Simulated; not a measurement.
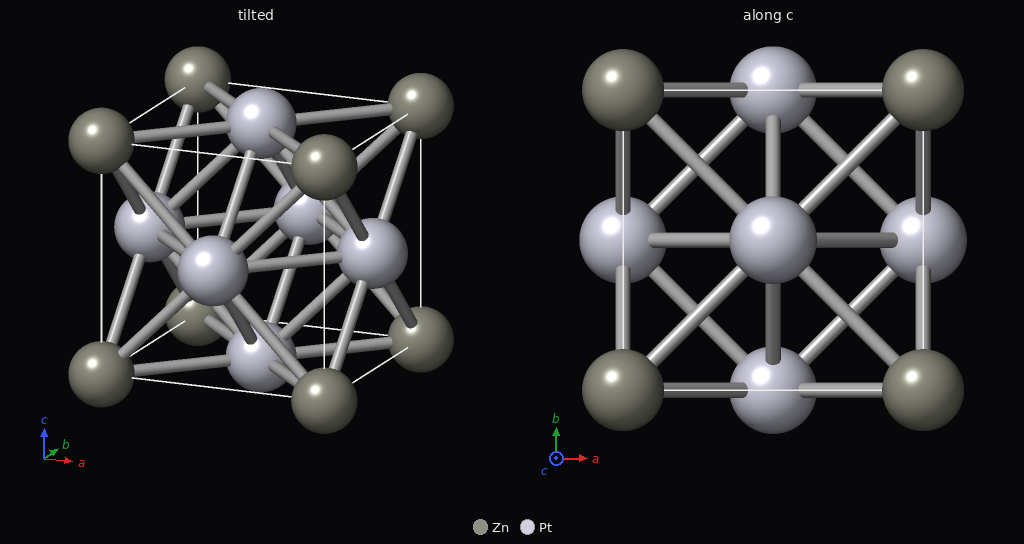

Ball-and-stick representation of a periodic structure, projected slightly off an axis and along the c axis. The parallelepiped is the conventional unit cell. Cell: a = 3.93 Å, b = 3.93 Å, c = 3.93 Å, α = 90.00°, β = 90.00°, γ = 90.00°.

The cell started as a structure as deposited in the Crystallography Open Database. Earlier steps of the study may have refined or changed the cell and positions. It was run through an electronic-structure code as a DFT input.

### Describe the arrangement of the atoms.

Formula: ZnPt₃. Space group: Pm-3m (No. 221). Lattice: primitive cubic. Its structure type: Cu₃Au (L1₂) type. Atoms per cell: 4 (1 Zn, 3 Pt). Each Zn has twelve Pt in a cuboctahedral arrangement at about 2.8 Å. Around each Pt lie eight Pt and four Zn in a cuboctahedral arrangement (about 2.8 Å to Pt, 2.8 Å to Zn). The bonds build a three-dimensional framework.

Method used: unnamed code, DFT PBEsol, scalar-relativistic, plane waves, PAW. It ran with wavefunction cutoff 420 eV, 12×12×12 k-mesh, Gaussian smearing of 0.1 eV, no spin polarisation.

### How large a gap does the method give, if there is one?

A metal: bands cross the Fermi level.

### List the Bader charges.

Zn +0.74 e; Pt -0.25 e.

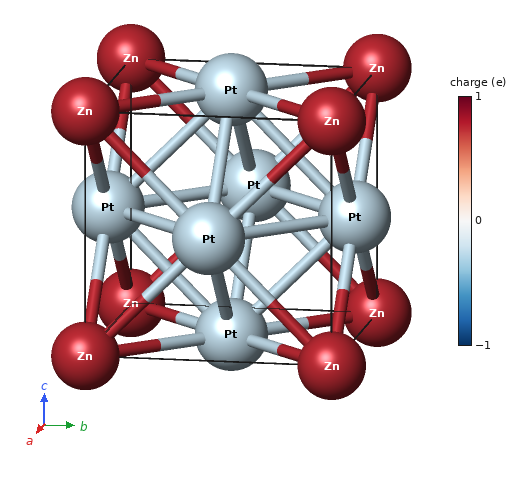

The atoms coloured by those charges. The run's cell of 4 atoms is drawn.

### Does the calculation find this structure at rest?

No. All forces vanish to within 0.01 eV/Å. The pressure is -9.2 GPa, so the cell would contract.

Run time: the PBEsol single point behind this (4 atoms in its input) needed 60 s of wall time on one thread of Arm Neoverse V1. Command: `dft run input.yaml --threads 1 --pin off --max-ram 2560MiB --backend cpu --events-out ev --progress --plain --runs-dir out`. The host was shared with other jobs. The program was a development build.
